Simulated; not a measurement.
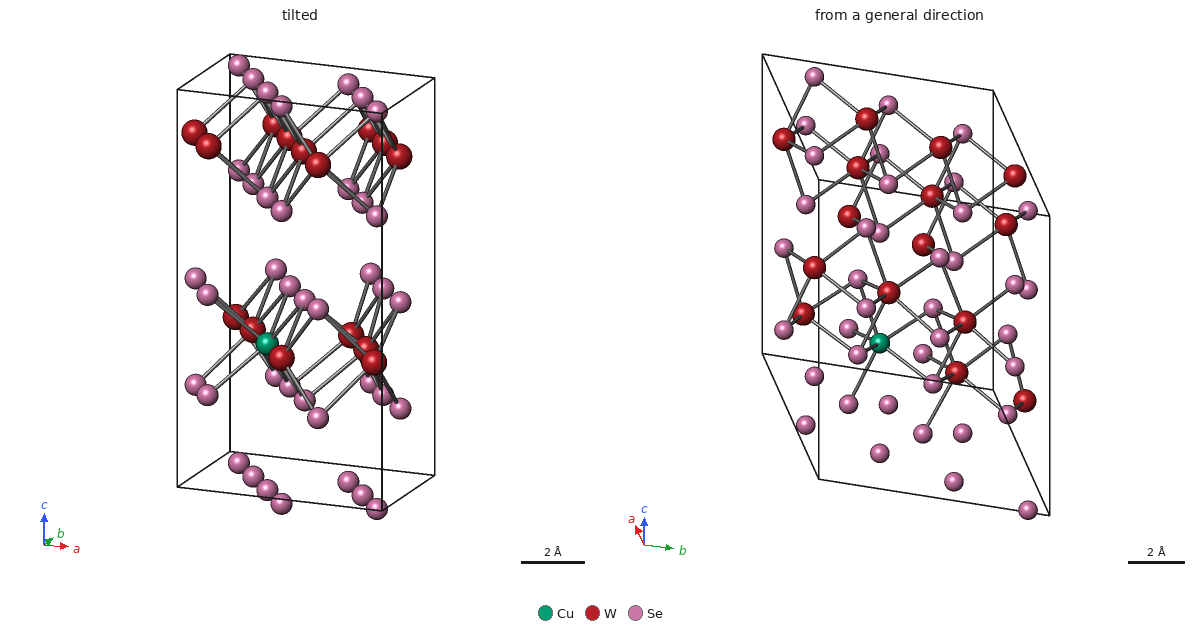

The image is a ball-and-stick drawing of a crystal, viewed slightly off an axis and from a general direction. Lines trace the edges of the supercell. The host is WSe₂, in a cell of 42 sites, and the cell carries a charge of -1.

Q: Identify the point defect.

A: Copper on a tungsten site (a substitutional impurity). It is bonded to six Se in a trigonal prismatic arrangement at about 2.5 Å. Some metal-metal contacts may not be counted.

Theory: DFT PBE+D3(BJ), scalar-relativistic, plane waves, PAW. Numerical settings: a 420 eV plane-wave basis, a 2×2×2 k-point grid, Gaussian smearing of 0.01 eV, collinear spins.

Q: Does the cell have a net magnetic moment?

A: Yes, a net moment of 2.0 μB per cell in this solution.

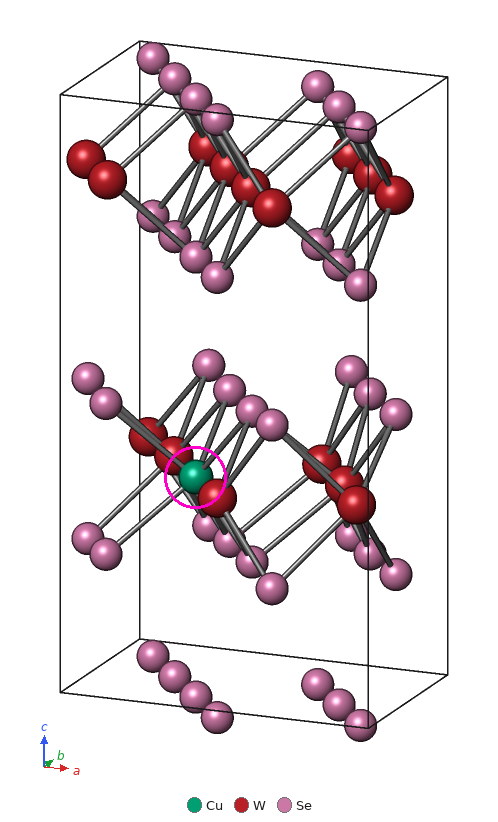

The same cell with a ring at the defect's site.

The atoms were relaxed in the host's cell with DFT PBE+D3(BJ), scalar-relativistic, plane waves, PAW.

Run time: the PBE+D3(BJ) relaxation behind this (42 atoms in its input) took 97 s (wall time) on 4 threads of Intel Xeon 6975P-C (Granite Rapids), with a peak memory of 5.9 GiB. The machine was shared with other jobs. The program was a development build.
